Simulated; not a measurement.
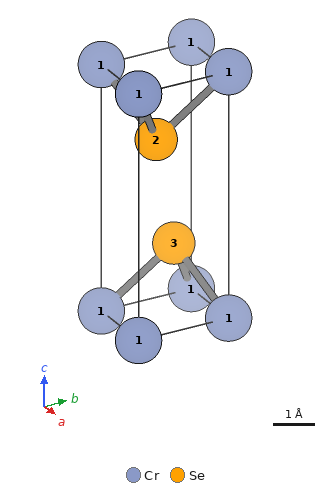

Figure 1. The starting structure (ball-and-stick view of the cell of the calculation, seen slightly off an axis; atoms are numbered from 1 in the order of the input).

**Run report: CrSe$_{2}$, geometry relaxation**

CrSe$_{2}$ (P-3m1, 3 atoms in the cell), computed with DFT PBE+D3(BJ) without spin polarisation, scalar-relativistic, plane waves, PAW, no spin polarisation.

The structure derives from a Materials Project entry. Figures and captions count atoms from 1; the log counts them from 0 in places.

### Input
```yaml
crystal:
  lattice:
    - [3.2118156519, 0.0, 0.0]
    - [-1.605907826, 2.7815139468, 0.0]
    - [0.0, 0.0, 6.2213669805]
  atoms:
    - { symbol: Cr, position: [0.0, 0.0, 0.0] }
    - { symbol: Se, position: [0.6666666667, 0.3333333333, 0.7452195695] }
    - { symbol: Se, position: [0.3333333333, 0.6666666667, 0.2547804305] }
basis:
  ecutwfc: 420
  ecutrho_ratio: 4
kpoints:
  mp_grid: { grid: [12, 12, 6] }
hamiltonian:
  xc: pbe
  dispersion: d3bj
scf:
  occupations: { method: gaussian, width: 0.05 }
output:
  forces: true
  stress: true
  eigenvalues: true
relax:
  f_tol: 0.01
  max_steps: 40
  cell: { stress_tol: 0.1, fix: [volume] }
```

Run on 1 thread of AMD EPYC (Zen 3), 192 GiB of memory available, shared host.

Launch command:
```bash
dft run input.yaml --threads 1 --pin off --max-ram 2560MiB --backend cpu --events-out ev --progress --plain --runs-dir out
```

### Output
```
Engine: dft, x86_64-unknown-linux-gnu
Pseudopotentials: kind: paw
Pseudopotential: Cr, paw, valence charge 14, recommended cutoff 420 eV (normal), Cr.paw
Pseudopotential: Se, paw, valence charge 16, recommended cutoff 420 eV (normal), Se.paw
Functional definition: PBE
  parameter kappa = 0.804
  parameter beta = 0.06672455060314922
  exchange = pbe_x(kappa = kappa, mu = beta*pi^2/3)
  correlation = pbe_c(beta = beta)
Crystal: 3 atoms, lattice volume = 55.580 Å³
Basis set: ecut = 420 eV, 1089 PW (Γ), exchange–correlation on 48×48×90 points (8 copies of the dense FFT grid, shifted against one another)
Bands: 28, of which v1, the nominal top of the filled ones, is band 23 counted from 1 (22 counted from 0)
Symmetry: 12 space group operations
Space group: P-3m1 (ITA 164), of the structure as read, at distance tolerance 3.8e-5 Å
k-points: 100 of 864
Non-local potential: Cr, projectors of the file, l = 0: 3, l = 1: 2, l = 2: 3, l = 3: 1
Non-local potential: Se, projectors of the file, l = 0: 2, l = 1: 2, l = 2: 3, l = 3: 1
PAW form: soft (Blöchl's): semilocal exchange-correlation on the pseudo side does not see the compensation charge
PAW one-centre angular grid: Cr, 590 points (default); XC on 64 Gauss nodes
PAW one-centre angular grid: Se, 590 points (default); XC on 64 Gauss nodes
Initial density: superposition of atomic densities (neutral atoms: chi_scale 0, normalization atom), corrected by the library's trained network
Initial wavefunctions: pseudopotential atomic-orbital guess
Functional: x = pbe(κ = 0.804, μ = 0.2195149727645171), c = pbe(β = 0.06672455060314922)
SCF iter   1: F=—  HF=-14318.108209 eV  |F-HF|=—  |Δ(HF+E_count)|=         —  Δρ=5.33e-3  dr2=1.66e-2  ethr=1.77e-3  ⟨swp⟩=4.8  Hψ=9914  notcnv=0
preconditioner: auto → LDOS  [insulator: Δε(μ)=0.052 eV  Ē_g=7.777 eV  σ=0.050 eV  W_gap=0.53  n_scr=22 (ndim 8)  ℏωp=21.1 eV  f_vac=0.029  D(μ)=1.55/eV (n_scr^D=4)  ε∞_Penn≈8.4  β→1.0]
SCF iter   2: F=—  HF=-14318.111166 eV  |F-HF|=—  |Δ(HF+E_count)|=   2.96e-3  Δρ=6.07e-3  dr2=2.89e-2  ethr=3.60e-5  ⟨swp⟩=2.0  Hψ=4526  notcnv=0  defer=54
SCF iter   3: F=—  HF=-14318.108704 eV  |F-HF|=—  |Δ(HF+E_count)|=   2.46e-3  Δρ=1.25e-3  dr2=7.46e-4  ethr=3.60e-5  ⟨swp⟩=2.0  Hψ=3327  notcnv=0  defer=54
SCF iter   4: F=—  HF=-14318.108598 eV  |F-HF|=—  |Δ(HF+E_count)|=   1.05e-4  Δρ=2.88e-4  dr2=4.28e-5  ethr=1.62e-6  ⟨swp⟩=2.0  Hψ=3748  notcnv=0  defer=54
SCF iter   5: F=—  HF=-14318.108583 eV  |F-HF|=—  |Δ(HF+E_count)|=   1.56e-5  Δρ=5.40e-5  dr2=9.93e-7  ethr=9.30e-8  ⟨swp⟩=2.0  Hψ=3475  notcnv=0  defer=54
SCF iter   6: F=—  HF=-14318.108583 eV  |F-HF|=—  |Δ(HF+E_count)|=   1.81e-7  Δρ=1.55e-5  dr2=1.11e-7  ethr=2.17e-10  ⟨swp⟩=6.5  Hψ=12275  notcnv=0
SCF iter   7: F=-14318.108583 eV  HF=-14318.108583 eV  |F-HF|=9.90e-10  |Δ(HF+E_count)|=   1.51e-9  Δρ=2.09e-6  dr2=1.74e-9  ethr=2.17e-10  ⟨swp⟩=4.0  Hψ=8433  notcnv=0
SCF 1 converged in 7 iterations: F = -14318.108583 eV  dr2 = 1.74e-9
  greatest PAW one-centre occupation: 1.000 electrons in one spin orbital (limit 2), on the Cr atom at site 0 (counted from 0), in its partial waves of l = 0
relax step   1: F+E_penalty+E_count = -14318.10858272 eV  Δ(F+E_penalty+E_count) = +0.000e0 eV  max|allowed force component| = 2.239e-1 eV/Å  Δτ_max = 0.0000 Å  P = -2.127 GPa  Ω = 55.580 Å³  fix = [volume]  reactions: volume -2.127 GPa  (7 SCF iters, dr2 threshold 1.00e-7 eV, accepted)
Initial density: handed on by an earlier stage of this run
Initial wavefunctions: those handed on with the density
iter 1 solved again at ethr=6.56e-6 eV; its pass at ethr=3.10e-3 eV (dr2=3.02e-3 eV) is discarded
SCF iter   1: F=—  HF=-14318.113882 eV  |F-HF|=—  |Δ(HF+E_count)|=         —  Δρ=2.47e-3  dr2=2.91e-3  ethr=6.56e-6  ⟨swp⟩=2.2  Hψ=12842  notcnv=0
preconditioner: auto → LDOS  [metal: Δε(μ)=0.027 eV  Ē_g=7.825 eV  σ=0.050 eV  W_gap=0.29  n_scr=22 (ndim 8)  ℏωp=21.1 eV  f_vac=0.037  D(μ)=1.80/eV (n_scr^D=10)  β→1.0]
SCF iter   2: F=—  HF=-14318.113916 eV  |F-HF|=—  |Δ(HF+E_count)|=   3.41e-5  Δρ=1.97e-3  dr2=2.80e-3  ethr=6.33e-6  ⟨swp⟩=2.0  Hψ=5493  notcnv=0
SCF iter   3: F=—  HF=-14318.113021 eV  |F-HF|=—  |Δ(HF+E_count)|=   8.95e-4  Δρ=5.00e-4  dr2=1.19e-4  ethr=6.09e-6  ⟨swp⟩=2.8  Hψ=5275  notcnv=0
SCF iter   4: F=—  HF=-14318.113016 eV  |F-HF|=—  |Δ(HF+E_count)|=   4.52e-6  Δρ=1.33e-4  dr2=1.49e-5  ethr=2.59e-7  ⟨swp⟩=2.0  Hψ=3441  notcnv=0
SCF iter   5: F=—  HF=-14318.113016 eV  |F-HF|=—  |Δ(HF+E_count)|=   3.84e-8  Δρ=3.60e-5  dr2=4.26e-7  ethr=3.23e-8  ⟨swp⟩=1.2  Hψ=2818  notcnv=0
SCF iter   6: F=-14318.113016 eV  HF=-14318.113016 eV  |F-HF|=4.13e-8  |Δ(HF+E_count)|=   2.13e-7  Δρ=1.20e-5  dr2=3.97e-8  ethr=6.52e-10  ⟨swp⟩=5.0  Hψ=12025  notcnv=0
SCF 2 converged in 6 iterations: F = -14318.113016 eV  dr2 = 3.97e-8
relax step   2: F+E_penalty+E_count = -14318.11301637 eV  Δ(F+E_penalty+E_count) = -4.434e-3 eV  max|allowed force component| = 4.927e-2 eV/Å  Δτ_max = 0.0245 Å  P = -0.622 GPa  Ω = 55.580 Å³  fix = [volume]  reactions: volume -0.622 GPa  (6 SCF iters, dr2 threshold 3.00e-7 eV, accepted)
iter 1 solved again at ethr=6.19e-7 eV; its pass at ethr=3.10e-3 eV (dr2=2.85e-4 eV) is discarded
SCF iter   1: F=—  HF=-14318.113323 eV  |F-HF|=—  |Δ(HF+E_count)|=         —  Δρ=5.49e-4  dr2=2.90e-4  ethr=6.19e-7  ⟨swp⟩=2.1  Hψ=12701  notcnv=0
preconditioner: auto → LDOS  [metal: Δε(μ)=0.034 eV  Ē_g=7.823 eV  σ=0.050 eV  W_gap=0.36  n_scr=22 (ndim 8)  ℏωp=21.1 eV  f_vac=0.037  D(μ)=1.72/eV (n_scr^D=10)  β→1.0]
SCF iter   2: F=—  HF=-14318.113321 eV  |F-HF|=—  |Δ(HF+E_count)|=   1.85e-6  Δρ=4.79e-4  dr2=2.23e-4  ethr=6.19e-7  ⟨swp⟩=2.0  Hψ=3499  notcnv=0
SCF iter   3: F=—  HF=-14318.113288 eV  |F-HF|=—  |Δ(HF+E_count)|=   3.36e-5  Δρ=3.89e-5  dr2=5.22e-7  ethr=4.84e-7  ⟨swp⟩=1.9  Hψ=3170  notcnv=0
SCF iter   4: F=—  HF=-14318.113294 eV  |F-HF|=—  |Δ(HF+E_count)|=   6.11e-6  Δρ=2.60e-5  dr2=3.12e-7  ethr=4.74e-10  ⟨swp⟩=5.9  Hψ=12397  notcnv=0
SCF iter   5: F=-14318.113294 eV  HF=-14318.113294 eV  |F-HF|=1.66e-9  |Δ(HF+E_count)|=   5.36e-8  Δρ=2.39e-6  dr2=2.18e-9  ethr=4.74e-10  ⟨swp⟩=4.6  Hψ=10899  notcnv=0
SCF 3 converged in 5 iterations: F = -14318.113294 eV  dr2 = 2.18e-9
relax step   3: F+E_penalty+E_count = -14318.11329361 eV  Δ(F+E_penalty+E_count) = -2.772e-4 eV  max|allowed force component| = 2.416e-3 eV/Å  Δτ_max = 0.0016 Å  P = -0.771 GPa  Ω = 55.580 Å³  energy of the carried Pulay correction = -6.033e-18 eV  fix = [volume]  reactions: volume -0.771 GPa  (5 SCF iters, dr2 threshold 2.18e-7 eV, accepted)
Initial wavefunctions: pseudopotential atomic-orbital guess (no wavefunctions were taken with the density)
iter 1 solved again at ethr=6.28e-8 eV; its pass at ethr=3.10e-3 eV (dr2=2.89e-5 eV) is discarded
SCF iter   1: F=—  HF=-14318.113251 eV  |F-HF|=—  |Δ(HF+E_count)|=         —  Δρ=6.89e-5  dr2=5.92e-8  ethr=6.28e-8  ⟨swp⟩=3.2  Hψ=17347  notcnv=0
preconditioner: auto → LDOS  [metal: Δε(μ)=0.032 eV  Ē_g=7.824 eV  σ=0.050 eV  W_gap=0.35  n_scr=22 (ndim 8)  ℏωp=21.1 eV  f_vac=0.037  D(μ)=1.71/eV (n_scr^D=10)  β→1.0]
SCF iter   2: F=—  HF=-14318.113299 eV  |F-HF|=—  |Δ(HF+E_count)|=   4.80e-5  Δρ=2.91e-6  dr2=7.87e-9  ethr=1.29e-10  ⟨swp⟩=2.5  Hψ=5212  notcnv=0
SCF iter   3: F=—  HF=-14318.113299 eV  |F-HF|=—  |Δ(HF+E_count)|=  6.33e-10  Δρ=1.90e-6  dr2=2.63e-9  ethr=1.71e-11  ⟨swp⟩=2.0  Hψ=5004  notcnv=0
SCF iter   4: F=—  HF=-14318.113299 eV  |F-HF|=—  |Δ(HF+E_count)|=  4.04e-10  Δρ=6.45e-7  dr2=3.78e-10  ethr=5.71e-12  ⟨swp⟩=2.3  Hψ=4994  notcnv=0
SCF iter   5: F=-14318.113299 eV  HF=-14318.113299 eV  |F-HF|=4.37e-11  |Δ(HF+E_count)|=  6.55e-11  Δρ=2.86e-7  dr2=4.02e-11  ethr=1.00e-12  ⟨swp⟩=4.0  Hψ=9989  notcnv=0
SCF 4 converged in 5 iterations: F = -14318.113299 eV  dr2 = 4.02e-11
relax step   4: F+E_penalty+E_count = -14318.11329894 eV  Δ(F+E_penalty+E_count) = -5.336e-6 eV  max|allowed force component| = 2.411e-3 eV/Å  Δτ_max = 0.0000 Å  P = -0.770 GPa  Ω = 55.580 Å³  fix = [volume]  reactions: volume -0.770 GPa  stress off target by 5.02e-2 GPa on what of the cell is left free  SCF on the basis re-selected at this cell (its energy is not comparable with the rows above)  (5 SCF iters)
```

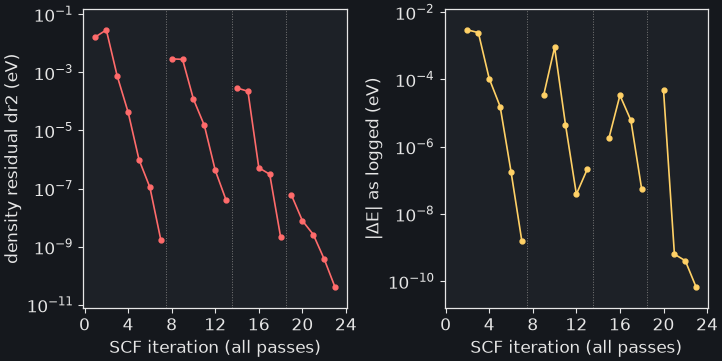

Figure 2. Convergence of the self-consistent field: density residual dr2 and size of the energy change against the SCF iteration. The dotted lines part the SCF passes of the relaxation: geometry steps, rejected trials and re-solves on a re-selected basis. The passes take 7, 6, 5 and 5 iterations.

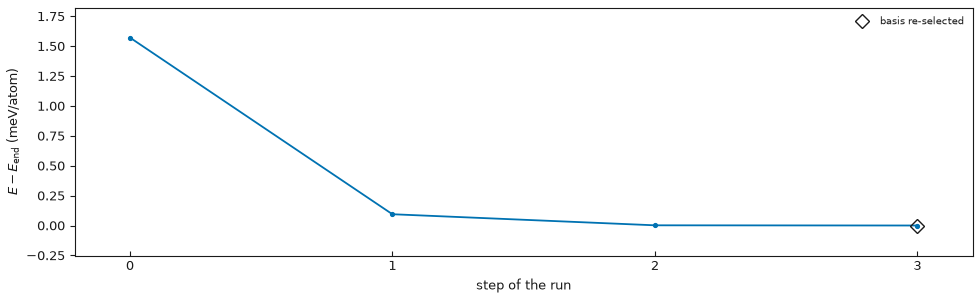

Figure 3. Progress of the relaxation, step by step (the first geometry is step 0 here and step 1 in the log).

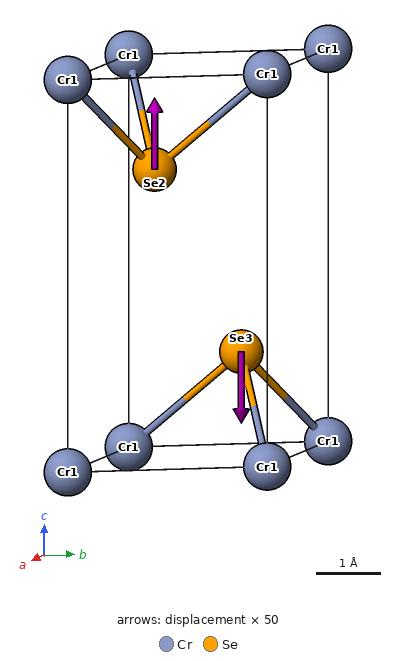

Figure 4. The starting structure with the displacements (without the part carried along by the change of the cell) as pink arrows, magnified 50 times (ball-and-stick view of the cell of the calculation, seen slightly off an axis). The energy falls by 1.6 meV per atom in 2 geometry steps. Largest force component: 0.22 eV/Å at the start, 0.0024 eV/Å at the end. Pressure: −2.13 GPa at the start and −0.77 GPa at the end. The largest moves relative to the cell, 0.023 Å, are those of Se2 and Se3. Cr stays in place. The drawn cell changes at constant volume: a = b 3.212 → 3.198 Å (−0.4 %), c 6.221 → 6.274 Å (+0.8 %). Among the contacts that change: Cr1–Se2 2.439 → 2.427 Å. The space group stays P-3m1 (No. 164). A last SCF at the same geometry on a re-selected plane-wave basis shifts the energy by next to nothing (0.0 meV per atom). (Atoms are counted from 1 in the order of the input.)

```
basis re-selected at this cell: Δ(F+E_penalty+E_count) = -5.336e-6 eV, ΔP = +0.002 GPa vs the last step (what re-selecting the basis moved, of the pressure what is left beyond the Pulay correction that the steps carried, after the strain that the cell walked since its last selection, with what the two solves' SCF thresholds leave and, on support functions, any second-order correction that the steps lacked; it is no measure of the basis error at this ecutwfc). This SCF's stress stands 5.02e-2 GPa from its target on what of the cell is left free (relax.cell.stress_tol is 1.00e-1 GPa) and its largest allowed force component is 2.41e-3 eV/Å (relax.f_tol is 1.00e-2 eV/Å): within both
SCF converged after 5 iterations
Free energy (F): -14318.113299 eV
Harris-Foulkes:  -14318.113299 eV  (|F-HF|=4.37e-11)
Internal energy: -14318.111158 eV  (E = F + TS)
E sigma→0 (E₀):  -14318.112228 eV
Entropy (-TS):   -0.002141 eV (-0.714 meV/atom)
Fermi energy:    12.143609 eV
--- Per-component energies (eV) ---
  E_band       = -909.503758
  E_kinetic    = 581.833745
  E_local      = -6480.210348  (includes V_loc(G=0)·N_el)
  E_nonlocal   = -1111.061274
  E_hartree    = 3139.274184
  E_xc         = -348.984931
  E_vxc        = -375.791904  (∫ρ·V_xc dr)
  E_paw        = -5018.360737  (= ΣΔE_a)
  E_vpaw       = 197.178757  (= ΣTr[D̂ρ^β])
  E_aug_tail   = -0.000742  (compensation charges beyond the density's cutoff)
  E_ewald      = -5079.365684
  E_disp       = -1.235372  (pairwise vdW)
  E_smearing   = -0.002141  (= −TS)
  E_closure    = 0.000000  (closes the sum)
  Σ components = -14318.113299   (vs F -14318.113299, Δ=0.00e0)
--- Forces (eV/Å), atoms counted from 1 ---
  atom   1  Cr     0.00000000     0.00000000     0.00000000
  atom   2  Se    -0.00000000     0.00000000    -0.00241112
  atom   3  Se     0.00000000     0.00000000     0.00241112
  max |Σ_I F_I| component: 4.34e-19 eV/Å
--- Stress (GPa, compression-positive) ---
       -0.794905       0.000000       0.000000
        0.000000      -0.794905       0.000000
        0.000000       0.000000      -0.719581
  P = ⅓ Tr σ = -0.7698 GPa (-7.698 kbar)
--- Band table (eV; the first three rows and the last of 100) ---
  k-point 0: bands = ["-59.9797", "-36.0621", "-36.0621", "-36.0612", "-36.0612", "-36.0047", "-36.0047", "-36.0045", "-36.0045", "-35.9832", "-35.9824", "-31.3441", "-31.3441", "-31.3013", "-3.3350", "-2.0064", "5.3727", "9.5528", "9.5528", "10.9577", "11.0587", "11.3903", "11.3903", "13.2364", "13.2364", "15.1389", "15.1389", "18.1968"]
  k-point 1: bands = ["-59.9797", "-36.0621", "-36.0621", "-36.0611", "-36.0611", "-36.0048", "-36.0048", "-36.0044", "-36.0044", "-35.9832", "-35.9824", "-31.3441", "-31.3441", "-31.3013", "-3.2794", "-2.1004", "5.6168", "9.5571", "9.5571", "10.0750", "11.3894", "11.3894", "11.5470", "13.1991", "13.1991", "15.1899", "15.1899", "18.6890"]
  k-point 2: bands = ["-59.9797", "-36.0621", "-36.0621", "-36.0611", "-36.0611", "-36.0050", "-36.0050", "-36.0043", "-36.0043", "-35.9830", "-35.9826", "-31.3441", "-31.3441", "-31.3014", "-3.1358", "-2.3179", "6.2583", "8.9464", "9.5659", "9.5659", "11.3876", "11.3876", "11.7728", "13.1290", "13.1290", "15.2883", "15.2883", "19.1989"]
  k-point 99: bands = ["-59.9716", "-36.0594", "-36.0577", "-36.0577", "-36.0576", "-36.0074", "-36.0069", "-36.0069", "-36.0051", "-35.9794", "-35.9794", "-31.3993", "-31.3993", "-31.2796", "-0.5839", "-0.5839", "6.7498", "6.7498", "6.9216", "7.7769", "9.0248", "9.0248", "12.1118", "12.1118", "12.3550", "14.4010", "14.4010", "18.4389"]
--- Relaxed structure (3 steps of the walk, 3 accepted, 1 SCFs on fresh bases) ---
  F+E_penalty+E_count = -14318.11329894 eV   max|allowed force component| = 2.411e-3 eV/Å   (the final SCF, on the basis selected at the relaxed cell)
  cell:  # Å, volume = 55.5799 Å³
    - [3.198403996389401, 2.8747105874962132e-11, -1.296707010520178e-33]
    - [-1.5992019982195962, 2.7698991124245196, 2.894315930062255e-33]
    - [-2.5117538031897037e-33, 5.0235076063794095e-33, 6.27365166375891]
  atoms:
    - { symbol: Cr, position: [6.0713449339306525e-34, -6.301235156745418e-45, 1.6768212781524612e-34] }
    - { symbol: Se, position: [0.6666666666666666, 0.3333333333333333, 0.7488979448541258] }
    - { symbol: Se, position: [0.33333333333333337, 0.6666666666666666, 0.25110205514587436] }
```

### Trajectory as extended XYZ (Å, eV, eV/Å), 4 frames, from step=1 to step=4
```
3
Lattice="3.2118 0.0000 0.0000 -1.6059 2.7815 0.0000 0.0000 0.0000 6.2214" Properties=species:S:1:pos:R:3:forces:R:3 step=1 energy=-14318.10858 pressure_GPa=-2.13
Cr    0.0000    0.0000    0.0000    0.0000   0.0000   0.0000
Se    1.6059    0.9272    4.6363    0.0000   0.0000   0.2239
Se    0.0000    1.8543    1.5851    0.0000   0.0000  -0.2239
3
Lattice="3.2019 0.0000 0.0000 -1.6009 2.7729 0.0000 0.0000 0.0000 6.2600" Properties=species:S:1:pos:R:3:forces:R:3 step=2 energy=-14318.11302 pressure_GPa=-0.62
Cr    0.0000    0.0000    0.0000    0.0000   0.0000   0.0000
Se    1.6009    0.9243    4.6897    0.0000   0.0000  -0.0493
Se    0.0000    1.8486    1.5703    0.0000   0.0000   0.0493
3
Lattice="3.1984 0.0000 0.0000 -1.5992 2.7699 0.0000 0.0000 0.0000 6.2737" Properties=species:S:1:pos:R:3:forces:R:3 step=3 energy=-14318.11329 pressure_GPa=-0.77
Cr    0.0000    0.0000    0.0000    0.0000   0.0000   0.0000
Se    1.5992    0.9233    4.6983    0.0000   0.0000  -0.0024
Se    0.0000    1.8466    1.5753    0.0000   0.0000   0.0024
3
Lattice="3.1984 0.0000 0.0000 -1.5992 2.7699 0.0000 0.0000 0.0000 6.2737" Properties=species:S:1:pos:R:3:forces:R:3 step=4 energy=-14318.11330 pressure_GPa=-0.77
Cr    0.0000    0.0000    0.0000    0.0000   0.0000   0.0000
Se    1.5992    0.9233    4.6983    0.0000   0.0000  -0.0024
Se    0.0000    1.8466    1.5753    0.0000   0.0000   0.0024
```

### Key numbers

```tsv
quantity	value
outcome	converged
space group (tolerance 0.01 Å)	P-3m1 (164)
electrons treated	46
free energy	−14318.1133 eV
Fermi energy	12.144 eV
gap on the k-point mesh	none (metallic)
pressure	−0.77 GPa
final volume	55.58 Å³
largest force (length of the vector) at the end	0.002 eV/Å
final cell	a = 3.198 Å, b = 3.198 Å, c = 6.274 Å, α = 90.00°, β = 90.00°, γ = 120.00°
wall time	32 s
peak memory	0.5 GiB
```

### Notes

The run has no spin polarisation, so a magnetic state may lie lower.
